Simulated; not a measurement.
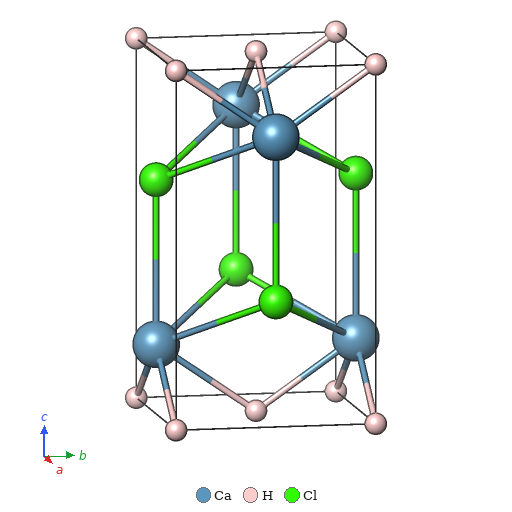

System: CaHCl, space group P4/nmm (No. 129). The picture shows the cell.

Input of the run:
```
crystal:
  lattice:
    - [3.7747064803, 0.0, 0.0]
    - [0.0, 3.7747064803, 0.0]
    - [0.0, 0.0, 6.7536895333]
  atoms:
    - { symbol: Ca, position: [0.0, 0.5, 0.806313687] }
    - { symbol: Ca, position: [0.5, 0.0, 0.193686313] }
    - { symbol: H, position: [0.5, 0.5, 0.0] }
    - { symbol: H, position: [0.0, 0.0, 0.0] }
    - { symbol: Cl, position: [0.5, 0.0, 0.6519811779] }
    - { symbol: Cl, position: [0.0, 0.5, 0.3480188221] }
kpoints:
  mp_grid: { grid: [6, 6, 4] }
hamiltonian:
  xc: pbesol
scf:
  occupations: { method: fixed }
phonons:
  method: dfpt
  dielectric: true
  qpoints: [[0, 0, 0]]
  rigid_motions: translations
```

Launched with:
```bash
dft run input.yaml --threads 2 --pin off --max-ram 29491MiB --backend cpu --events-out ev --progress --plain --runs-dir out
```

Method: Born effective charges by linear response at the zone centre, in units of the proton charge, Cartesian axes of the given cell; DFT, PBEsol, plane waves, PAW. Level: PBEsol, no spin polarisation.

periodic directions 3; potentials PAW; wave cutoff 420 eV; k mesh 6×6×4.

Predict the mean Born effective charge of each atom. The cases: Ca 1; Ca 2; H 1; H 2; Cl 1; Cl 2.

Ca 1 and Ca 2 share the largest size, 2.22 e, and the charges add up to 0.00 e. The diagonal components of each atom differ by at most 0.09 e. The Born charge xx, in e, is 2.252 for Ca 1, 2.252 for Ca 2, −0.918 for H 1, −0.918 for H 2, −1.334 for Cl 1 and −1.334 for Cl 2. The Born charge zz, in e, is 2.163 for Ca 1, 2.163 for Ca 2, −0.881 for H 1, −0.881 for H 2, −1.282 for Cl 1 and −1.282 for Cl 2.

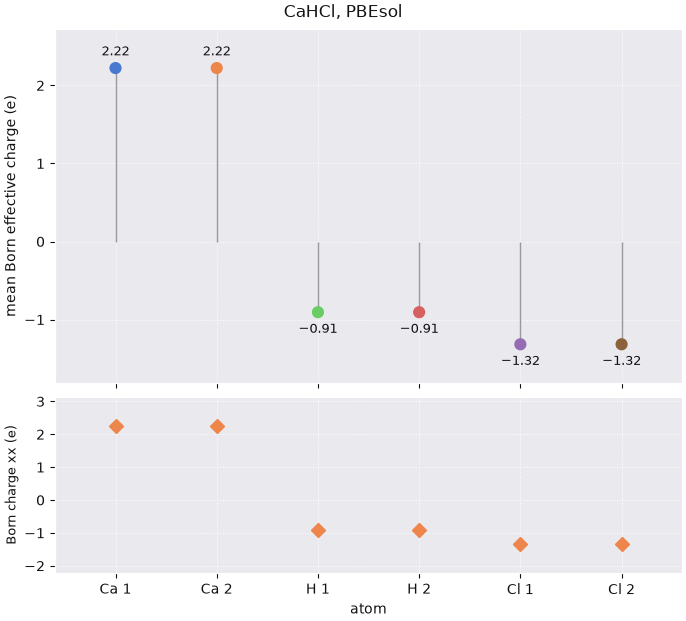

Run time: the PBEsol phonon run behind this took 57 s on 2 threads of AMD EPYC 7R13 (Zen 3), with a peak memory of 0.97 GiB. The host was shared, and the program was a development build.
